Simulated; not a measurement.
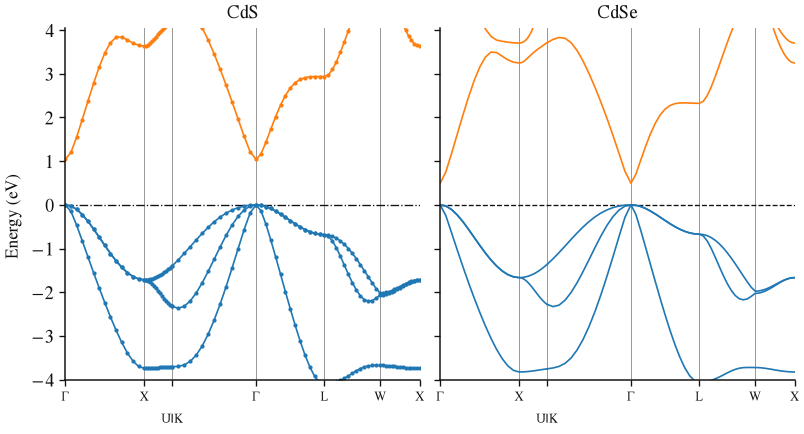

Band structures of two compounds with space group F-43m and 2 atoms in the cell that differ in one element, each in its own cell. Zero is the valence-band top, or the Fermi level for a metal. Level of theory: DFT PBE, scalar-relativistic, plane waves, PAW, no spin polarisation.

What does putting Se in place of S do to the gap?

Gaps along the path: CdS 1.04 eV (direct), at 26.0 Å³ per atom; CdSe 0.49 eV (direct), at 29.7 Å³ per atom. Going from S to the heavier Se narrows the gap by 0.55 eV.

Of two timed runs behind this (PBE single point; inputs of 2 atoms), the shorter needed 20 s of wall time and the longer 32 s, on one thread of Arm Neoverse V2. The hosts were shared, and the program was a development build.
